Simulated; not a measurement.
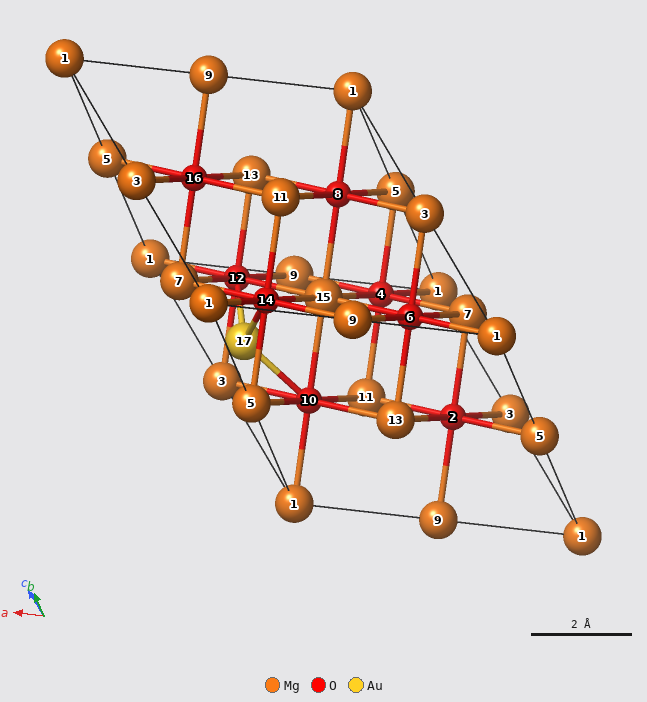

Fig. 1: The starting structure (ball-and-stick view of the cell of the calculation, seen at an oblique angle; atoms are numbered from 1 in the order of the input). An atom can appear more than once, as a periodic image.

# Mg8AuO8: geometry relaxation (part 1 of 2)

The run: geometry relaxation of Mg8AuO8 (defect cell, 17 atoms in the cell). Method and program: DFT LDA, scalar-relativistic, plane waves, PAW, PAW set soft_1, spin-polarised.

The structure derives from an entry of the Crystallography Open Database. It belongs to a series of runs on one base structure; here: start relaxed. Figures and captions count atoms from 1; the log counts them from 0 in places.

### Log
```
Warning: [file] the record states the generating functional pbe (its physics header spells it `PBE`), which answers neither for hamiltonian.xc's functional nor for the lda family's — results may be inconsistent (PPs are generated against a specific XC)
Warning: [file] the record states the generating functional pbe (its physics header spells it `PBE`), which answers neither for hamiltonian.xc's functional nor for the lda family's — results may be inconsistent (PPs are generated against a specific XC)
Warning: [file] the record states the generating functional pbe (its physics header spells it `PBE`), which answers neither for hamiltonian.xc's functional nor for the lda family's — results may be inconsistent (PPs are generated against a specific XC)
Engine: dft, aarch64-unknown-linux-gnu
Pseudopotentials: kind: paw
Pseudopotential: Mg, paw, valence charge 10, recommended cutoff 420 eV (normal), [file]
Pseudopotential: O, paw, valence charge 6, recommended cutoff 420 eV (normal), [file]
Pseudopotential: Au, paw, valence charge 19, recommended cutoff 420 eV (normal), [file]
Functional definition: SPW92
  exchange = slater_x
  correlation = pw_c
Crystal: 17 atoms, lattice volume = 148.494 Å³
Basis set: ecut = 420 eV, 2891 PW (Γ)
Bands: 91, of which v1, the nominal top of the filled ones, is band 74 counted from 1 (73 counted from 0)
Symmetry: 1 space group operations
Space group: P1 (ITA 1), of the structure as read, at distance tolerance 5.3e-5 Å
Magnetic group: BNS 1.1 (UNI 1), of the structure as read, at distance tolerance 5.3e-5 Å
k-points: 8
Non-local potential: Mg, projectors of the file, l = 0: 3, l = 1: 2, l = 2: 1
Non-local potential: O, projectors of the file, l = 0: 2, l = 1: 2, l = 2: 1
Non-local potential: Au, projectors of the file, l = 0: 3, l = 1: 2, l = 2: 2, l = 3: 1
PAW form: soft (Blöchl's): semilocal exchange-correlation on the pseudo side does not see the compensation charge
PAW frozen core: Mg, regenerated for the run's functional, and the local potential with it (the file was generated under x = pbe(κ = 0.804, μ = 0.2195149727645171), c = pbe(β = 0.06672455060314922))
PAW frozen core: O, regenerated for the run's functional, and the local potential with it (the file was generated under x = pbe(κ = 0.804, μ = 0.2195149727645171), c = pbe(β = 0.06672455060314922))
PAW frozen core: Au, regenerated for the run's functional, and the local potential with it (the file was generated under x = pbe(κ = 0.804, μ = 0.2195149727645171), c = pbe(β = 0.06672455060314922))
PAW one-centre angular grid: Mg, 110 points (default); XC on 64 Gauss nodes
PAW one-centre angular grid: O, 110 points (default); XC on 64 Gauss nodes
PAW one-centre angular grid: Au, 590 points (default); XC on 64 Gauss nodes
Initial density: superposition of atomic densities (chi_scale 0.1, normalization cell, long waves kept (reshape's long-wave potential 0.01 eV rms))
Starting moments: Σ|m| = 1 μB on 1 of 17 sites
Initial wavefunctions: pseudopotential atomic-orbital guess
Functional: x = slater, c = lda
iter 1 solved again at ethr=2.50e-3 eV; its pass at ethr=3.10e-3 eV (dr2=3.67e0 eV) is discarded
SCF iter   1: F=—  HF=-32513.712516 eV  |F-HF|=—  |Δ(HF+E_count)|=         —  Δρ=4.06e-2 (↑3.85e-2 ↓4.06e-2)  dr2=3.68e0  dr2_m=5.42e-1  M=0.098 μB ∫|m|=0.111 μB  β_m=0.30  ethr=2.50e-3  ⟨swp⟩=1.4  Hψ=7271  notcnv=0
preconditioner: auto → Resta (q_TF=auto, 2.724 Å⁻¹)  ε∞=3.8  [insulator: Δε(μ)=0.694 eV  Ē_g=15.830 eV  σ=0.050 eV  W_gap=0.65  n_scr=58 (ndim 8)  ℏωp=26.4 eV  f_vac=0.000  D(μ)=3.56/eV (n_scr^D=14)  ε∞_Penn≈3.8]
spin=Collinear: Resta preconditioning applied to the charge; magnetization (m = ρ↑ − ρ↓) channel mixes plain (no charge-response kernel on spin).
SCF iter   2: F=—  HF=-32513.126969 eV  |F-HF|=—  |Δ(HF+E_count)|=   5.86e-1  Δρ=2.84e-2 (↑2.70e-2 ↓2.84e-2)  dr2=1.92e0  dr2_m=2.77e-1  M=0.074 μB ∫|m|=0.084 μB  β_m=0.30  ethr=2.50e-3  ⟨swp⟩=2.0  Hψ=1734  notcnv=0
SCF iter   3: F=—  HF=-32512.928859 eV  |F-HF|=—  |Δ(HF+E_count)|=   1.98e-1  Δρ=1.16e-2 (↑1.16e-2 ↓1.13e-2)  dr2=9.90e-2  dr2_m=1.41e-1  M=0.055 μB ∫|m|=0.062 μB  β_m=0.30  ethr=1.31e-3  ⟨swp⟩=2.8  Hψ=2906  notcnv=0  defer=40
SCF iter   4: F=—  HF=-32512.900830 eV  |F-HF|=—  |Δ(HF+E_count)|=   2.80e-2  Δρ=7.74e-3 (↑7.74e-3 ↓7.56e-3)  dr2=1.44e-2  dr2_m=7.23e-2  M=0.042 μB ∫|m|=0.048 μB  β_m=0.30  ethr=6.73e-5  ⟨swp⟩=2.0  Hψ=2858  notcnv=0  defer=166
SCF iter   5: F=—  HF=-32512.903665 eV  |F-HF|=—  |Δ(HF+E_count)|=   2.83e-3  Δρ=5.44e-3 (↑5.44e-3 ↓5.31e-3)  dr2=4.83e-3  dr2_m=3.68e-2  M=0.033 μB ∫|m|=0.037 μB  β_m=0.30  ethr=9.83e-6  ⟨swp⟩=2.0  Hψ=1646  notcnv=0  defer=166
SCF iter   6: F=—  HF=-32512.907938 eV  |F-HF|=—  |Δ(HF+E_count)|=   4.27e-3  Δρ=3.75e-3 (↑3.75e-3 ↓3.75e-3)  dr2=3.03e-4  dr2_m=1.89e-2  M=0.026 μB ∫|m|=0.029 μB  β_m=0.30  ethr=3.29e-6  ⟨swp⟩=2.0  Hψ=2456  notcnv=0  defer=166
SCF iter   7: F=—  HF=-32512.909805 eV  |F-HF|=—  |Δ(HF+E_count)|=   1.87e-3  Δρ=2.68e-3 (↑2.67e-3 ↓2.68e-3)  dr2=3.13e-5  dr2_m=9.71e-3  M=0.020 μB ∫|m|=0.022 μB  β_m=0.30  ethr=2.06e-7  ⟨swp⟩=2.0  Hψ=2460  notcnv=0  defer=166
Mixer restart at iter 7: flushing history
spin-set hold released at iteration 7 (site moments contracting): the magnetisation degrees of freedom join the quasi-Newton model from the next iteration; the mixer history was flushed
SCF iter   8: F=—  HF=-32512.910813 eV  |F-HF|=—  |Δ(HF+E_count)|=   1.01e-3  Δρ=1.92e-3 (↑1.91e-3 ↓1.92e-3)  dr2=1.47e-5  dr2_m=4.98e-3  M=0.016 μB ∫|m|=0.017 μB  β_m=0.65  ethr=2.13e-8  ⟨swp⟩=9.9  Hψ=11470  notcnv=0
SCF iter   9: F=—  HF=-32512.911894 eV  |F-HF|=—  |Δ(HF+E_count)|=   1.08e-3  Δρ=5.20e-5 (↑4.99e-5 ↓5.20e-5)  dr2=2.48e-6  dr2_m=2.74e-6  M=0.003 μB ∫|m|=0.003 μB  β_m=0.69  ethr=1.00e-8  ⟨swp⟩=10.2  Hψ=12399  notcnv=0
iter 10 did not close the SCF: its close was put off for a magnetic moment that had not settled (scf_convergence_deferred on its scf_iter line)
SCF iter  10: F=-32512.911895 eV  HF=-32512.911895 eV  |F-HF|=1.46e-7  |Δ(HF+E_count)|=   1.34e-6  Δρ=2.81e-5 (↑2.81e-5 ↓2.77e-5)  dr2=7.64e-7  dr2_m=8.01e-7  M=0.002 μB ∫|m|=0.002 μB  β_m=0.76  ethr=1.69e-9  ⟨swp⟩=7.0  Hψ=8767  notcnv=0
iter 11 did not close the SCF: its close was put off for a magnetic moment that had not settled (scf_convergence_deferred on its scf_iter line)
SCF iter  11: F=-32512.911896 eV  HF=-32512.911896 eV  |F-HF|=5.65e-8  |Δ(HF+E_count)|=   4.03e-7  Δρ=1.44e-5 (↑1.40e-5 ↓1.44e-5)  dr2=2.11e-7  dr2_m=2.09e-7  M=0.001 μB ∫|m|=0.001 μB  β_m=0.85  ethr=5.20e-10  ⟨swp⟩=6.3  Hψ=8722  notcnv=0
SCF iter  12: F=-32512.911896 eV  HF=-32512.911896 eV  |F-HF|=4.51e-10  |Δ(HF+E_count)|=   1.36e-7  Δρ=2.05e-6 (↑1.36e-6 ↓2.05e-6)  dr2=2.42e-9  dr2_m=3.32e-9  M=0.000 μB ∫|m|=0.000 μB  ethr=1.43e-10  ⟨swp⟩=5.9  Hψ=8398  notcnv=0
WARN: the starting moments were not kept: the SCF closed with an absolute magnetisation of 1.1e-4 μB, where they sum to 1 μB in size (1 site). That is at most 0.1 of that sum. Measured as dr2_m measures the in/out step, that magnetisation stands 9.9e-10 eV from none, at or under the dr2_threshold of 1.0e-4 eV: it is no larger than a step whose dr2_m would equal this threshold. The system may hold no moment; this SCF shows only that its start led to no more than that. To try another start: raise the starting moments (crystal.atoms[].spin, magnetization.per_species, magnetization.initial_magnetization, or on a non-collinear deck that types none of these the spinor_matrix: blocks that start its atoms; where the total moment is fixed, keep their sum and leave initial_magnetization as it is; typed ones take the place of any that the run laid by itself, positive ones on a crystal's lanthanoids without a Hubbard term where scf.initial_density.shell_occupations: [] is typed) or, if the notice of its spin-set hold's release reads "site moments contracting" or "site moments show no strong build", lengthen the hold (scf.mixing.spin_hold: { on: { confirm: 4 } }). Each may lead to a state that holds a moment. A second SCF, from the converged charge density, with the starting moments and any scf.initial_density.shell_occupations laid on it anew, would have followed, and was not run: the deck does not ask for one (magnetization.retry_lost_moments is false, the default). To let it run, set magnetization.retry_lost_moments: true and run the deck again, where that key's refused combinations let it; where memory then withholds it, that run's warning says so.
SCF 1 converged in 12 iterations: F = -32512.911896 eV  dr2 = 2.42e-9
  greatest PAW one-centre occupation: 1.004 electrons in one spin orbital (limit 2), on the Au atom at site 16 (counted from 0), in its partial waves of l = 1
relax step   1: F+E_penalty+E_count = -32512.91189581 eV  Δ(F+E_penalty+E_count) = +0.000e0 eV  max|allowed force component| = 1.214e1 eV/Å  Δτ_max = 0.0000 Å  (12 SCF iters, dr2 threshold 1.00e-4 eV, accepted)
Initial density: handed on by an earlier stage of this run
Starting moments: Σ|m| = 1 μB on 1 of 17 sites; this step starts from the density that it was given
Initial wavefunctions: those handed on with the density
iter 1 solved again at ethr=8.99e-4 eV; its pass at ethr=3.10e-3 eV (dr2=1.32e0 eV) is discarded
[...]
preconditioner: auto → Resta (q_TF=auto, 2.724 Å⁻¹)  ε∞=3.9  [insulator: Δε(μ)=0.441 eV  Ē_g=15.447 eV  σ=0.050 eV  W_gap=0.75  n_scr=58 (ndim 8)  ℏωp=26.4 eV  f_vac=0.000  D(μ)=3.75/eV (n_scr^D=26)  ε∞_Penn≈3.9]
spin=Collinear: Resta preconditioning applied to the charge; magnetization (m = ρ↑ − ρ↓) channel mixes plain (no charge-response kernel on spin).
the starting moments were not kept: the SCF closed with an absolute magnetisation of 8.9e-6 μB, where they sum to 1 μB in size (1 site). That is at most 0.1 of that sum. Measured as dr2_m measures the in/out step, that magnetisation stands 1.2e-11 eV from none, at or under the dr2_threshold of 1.0e-4 eV: it is no larger than a step whose dr2_m would equal this threshold.
  greatest PAW one-centre occupation: 1.002 electrons in one spin orbital (limit 2), on the Mg atom at site 2 (counted from 0), in its partial waves of l = 1
relax step   2: F+E_penalty+E_count = -32527.21972593 eV  Δ(F+E_penalty+E_count) = -1.431e1 eV  max|allowed force component| = 4.070e0 eV/Å  Δτ_max = 0.1957 Å  (6 SCF iters, dr2 threshold 1.00e-4 eV, accepted)
preconditioner: auto → Kerker (q_TF=auto, 2.724 Å⁻¹)  [metal: Δε(μ)=0.068 eV  Ē_g=15.212 eV  σ=0.050 eV  W_gap=0.33  n_scr=58 (ndim 8)  ℏωp=26.4 eV  f_vac=0.000  D(μ)=5.48/eV (n_scr^D=50)]
spin=Collinear: Kerker preconditioning applied to the charge; magnetization (m = ρ↑ − ρ↓) channel mixes plain (no charge-response kernel on spin).
preconditioner: auto → Resta (q_TF=auto, 2.724 Å⁻¹)  ε∞=4.0  [insulator: Δε(μ)=0.145 eV  Ē_g=15.214 eV  σ=0.050 eV  W_gap=0.59  n_scr=58 (ndim 8)  ℏωp=26.4 eV  f_vac=0.000  D(μ)=4.50/eV (n_scr^D=26)  ε∞_Penn≈4.0]
spin=Collinear: Resta preconditioning applied to the charge; magnetization (m = ρ↑ − ρ↓) channel mixes plain (no charge-response kernel on spin).
the starting moments were not kept: the SCF closed with an absolute magnetisation of 2.4e-6 μB, where they sum to 1 μB in size (1 site). That is at most 0.1 of that sum. Measured as dr2_m measures the in/out step, that magnetisation stands 1.2e-12 eV from none, at or under the dr2_threshold of 1.0e-4 eV: it is no larger than a step whose dr2_m would equal this threshold.
relax step   3: F+E_penalty+E_count = -32530.83469535 eV  Δ(F+E_penalty+E_count) = -3.615e0 eV  max|allowed force component| = 4.806e-1 eV/Å  Δτ_max = 0.1412 Å  (6 SCF iters, dr2 threshold 1.00e-4 eV, accepted)
preconditioner: auto → Resta (q_TF=auto, 2.724 Å⁻¹)  ε∞=4.0  [insulator: Δε(μ)=0.461 eV  Ē_g=15.225 eV  σ=0.050 eV  W_gap=0.72  n_scr=58 (ndim 8)  ℏωp=26.4 eV  f_vac=0.000  D(μ)=3.73/eV (n_scr^D=26)  ε∞_Penn≈4.0]
spin=Collinear: Resta preconditioning applied to the charge; magnetization (m = ρ↑ − ρ↓) channel mixes plain (no charge-response kernel on spin).
the starting moments were not kept: the SCF closed with an absolute magnetisation of 1.0e-5 μB, where they sum to 1 μB in size (1 site). That is at most 0.1 of that sum. Measured as dr2_m measures the in/out step, that magnetisation stands 2.4e-11 eV from none, at or under the dr2_threshold of 1.4e-5 eV: it is no larger than a step whose dr2_m would equal this threshold.
  Residual-converged pass: ⟨swp⟩=1.0  Hψ=1520  notcnv=0  max |occ|·‖R‖ = 7.1e-9 eV (tolerance 1.0e-8 eV)  dr2=2.60e-6  dr2_m=7.47e-11  dr2_onsite=2.38e-7  max |Δocc| = 4.6e-11
relax step   4: F+E_penalty+E_count = -32530.91986615 eV  Δ(F+E_penalty+E_count) = -8.517e-2 eV  max|allowed force component| = 1.378e-1 eV/Å  Δτ_max = 0.0215 Å  (5 SCF iters, dr2 threshold 1.44e-5 eV, accepted)
preconditioner: auto → Resta (q_TF=auto, 2.724 Å⁻¹)  ε∞=4.0  [insulator: Δε(μ)=0.515 eV  Ē_g=15.237 eV  σ=0.050 eV  W_gap=0.73  n_scr=58 (ndim 8)  ℏωp=26.4 eV  f_vac=0.000  D(μ)=3.75/eV (n_scr^D=26)  ε∞_Penn≈4.0]
spin=Collinear: Resta preconditioning applied to the charge; magnetization (m = ρ↑ − ρ↓) channel mixes plain (no charge-response kernel on spin).
the starting moments were not kept: the SCF closed with an absolute magnetisation of 6.8e-6 μB, where they sum to 1 μB in size (1 site). That is at most 0.1 of that sum. Measured as dr2_m measures the in/out step, that magnetisation stands 8.5e-12 eV from none, at or under the dr2_threshold of 1.0e-7 eV: it is no larger than a step whose dr2_m would equal this threshold.
relax step   5: F+E_penalty+E_count = -32530.92844590 eV  Δ(F+E_penalty+E_count) = -8.580e-3 eV  max|allowed force component| = 1.064e-2 eV/Å  Δτ_max = 0.0119 Å  (7 SCF iters, accepted)
```

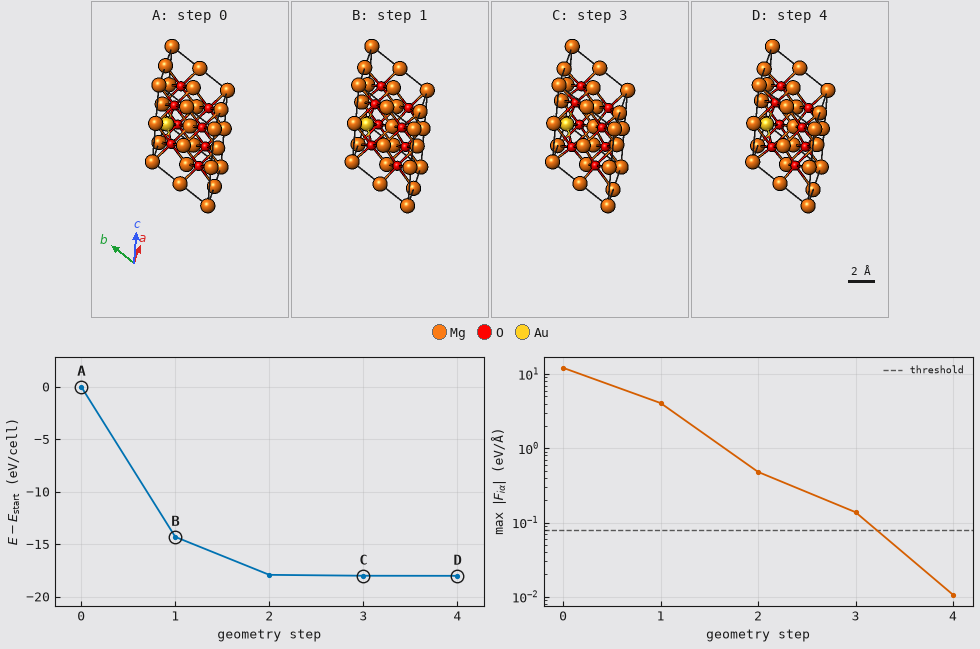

Fig. 2: Frames of the relaxation (ball-and-stick view of the cell of the calculation (origin shifted), seen at an oblique angle) above the curves, on which the letters mark them (the first geometry is step 0 here and step 1 in the log).

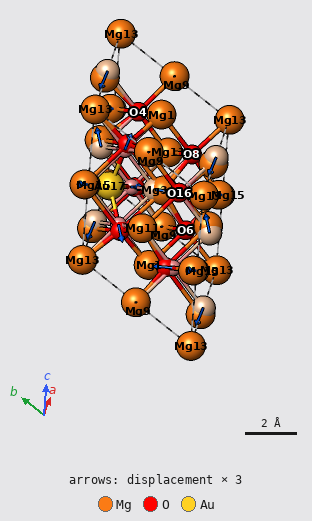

Fig. 3: Start (faint) and end (solid) with the displacements as blue arrows, magnified 3 times (ball-and-stick view of the cell of the calculation (origin shifted), seen at an oblique angle). The largest moves, 0.32 Å, are those of Mg3, Mg5, Mg7 and Mg15. Largest moves by element: Mg 0.32 Å, O 0.29 Å, Au 0.02 Å. The cell stays as it was. Among the contacts that change: Mg3–O10 2.101 → 2.451 Å, O10–Au17 1.809 → 2.104 Å, O14–Au17 1.843 → 2.105 Å, Mg11–O14 2.102 → 1.934 Å. Among the angles that change: Mg3–O16–Mg5 90.0° → 78.2°, O4–Mg5–O8 90.0° → 100.6°, O10–Mg1–O12 90.0° → 80.8°. Over 4 geometry steps the energy falls by 18.017 eV per cell of the calculation. Largest force component: 12 eV/Å at the start, 0.011 eV/Å at the end. (Atoms are counted from 1 in the order of the input.)

```
NSCF: frozen V_eff on 8 k-points
the band table was solved once a step of the walk had ended and its energy, with any forces and stress, was formed, with the checks that follow a solve (6838 applications of the Hamiltonian). They found nothing against the state; the energy, forces and stress were not computed again (output.eigenvalues in the input reference)
Magnetization: 0.0000 μB (73.5000 up, 73.5000 down)
Absolute magnetization: 0.0000 μB (∫|ρ↑−ρ↓|, with the PAW one-centre terms)
Spin contamination: 0.0000 ħ² per cell (⟨S²⟩ above its minimum at these occupations)
Per-site moments (μB) at R_I (Å): [(6.6384077459162736e-9, 0.7973665890396254), (7.466899688016976e-7, 0.7971638663380891), (1.3052626025671803e-7, 0.8024374056952187), (7.691044273091744e-8, 0.8026976643524052), (7.692872263221635e-8, 0.8026976643524052), (3.806932143774621e-8, 0.8024374056952187), (6.76348117610703e-8, 0.8028268021509021), (3.117744440375007e-8, 0.8024764509477885), (6.944820048431677e-9, 0.7975715556735113), (7.970251327194217e-7, 0.7970337727462069), (6.4976699511489915e-9, 0.7973538446794485), (7.411961665830506e-7, 0.7971836552121829), (3.5999850764940877e-9, 0.7970337727462069), (4.858786668450043e-7, 0.797930493638249), (7.592236555105397e-8, 0.8027145739571754), (3.955304930182961e-8, 0.802442436497142), (2.3733807761395803e-7, 0.8679713541160907)]
Free energy (F): -32530.928446 eV
Harris-Foulkes:  -32530.928446 eV  (|F-HF|=9.97e-9)
Internal energy: -32530.900311 eV  (E = F + TS)
E sigma→0 (E₀):  -32530.914379 eV
Entropy (-TS):   -0.028135 eV (-1.655 meV/atom)
Fermi energy:    15.397120 eV
--- Per-component energies (eV) ---
[...]
  E_band       = -2385.325373
  E_kinetic    = 2571.417908
  E_local      = -15331.926518  (includes V_loc(G=0)·N_el)
  E_nonlocal   = 2108.255706
  E_hartree    = 5332.566467
  E_xc         = -1024.468380
  E_vxc        = -1307.035458  (∫ρ·V_xc dr)
  E_paw        = -12894.305682  (= ΣΔE_a)
  E_vpaw       = -1091.175696  (= ΣTr[D̂ρ^β])
  E_aug_tail   = 0.005801  (compensation charges beyond the density's cutoff)
  E_ewald      = -13294.947565
  E_core_change = 2.501953  (= ΣΔE_core)
  E_smearing   = -0.028135  (= −TS)
  E_closure    = -0.000000  (closes the sum)
  Σ components = -32530.928446   (vs F -32530.928446, Δ=0.00e0)
--- Forces (eV/Å), atoms counted from 1 ---
  atom   1  Mg    -0.00259289     0.00264302     0.00277826
  atom   2  O     -0.00218199     0.00062176    -0.00444351
  atom   3  Mg    -0.00886279     0.00945515    -0.00894055
  atom   4  O     -0.00494169     0.00541841    -0.00500851
  atom   5  Mg     0.00313637     0.00088383    -0.00042158
  atom   6  O     -0.00177379    -0.00295257     0.00307029
  atom   7  Mg    -0.00385462    -0.00605514    -0.00392353
  atom   8  O      0.00216355     0.00131764     0.00215261
  atom   9  Mg    -0.00189253    -0.00217951    -0.00190045
  atom  10  O      0.00120122     0.00678777     0.00141273
  atom  11  Mg     0.00286740     0.00275288    -0.00271014
  atom  12  O     -0.00408731     0.00112956    -0.00247813
  atom  13  Mg     0.00571236    -0.00581134     0.00573029
  atom  14  O      0.00946331    -0.01063741     0.00961287
  atom  15  Mg    -0.00080360     0.00133454     0.00351056
  atom  16  O      0.00296186    -0.00283322    -0.00171941
  atom  17  Au     0.00345291    -0.00184145     0.00324599
  max |Σ_I F_I| component: 3.39e-5 eV/Å
--- Band table (eV; the first three rows and the last of 16) ---
```

A run of the LDA relaxation behind this (17 atoms in its input) took 39 s on 2 threads of Arm Neoverse V1, with a peak memory of 0.52 GiB. The command was `dft run input.yaml --threads 2 --pin off --max-ram 5120MiB --backend cpu --events-out ev --progress --plain --runs-dir out`. The host was shared, so the time is rough. The program was a development build.
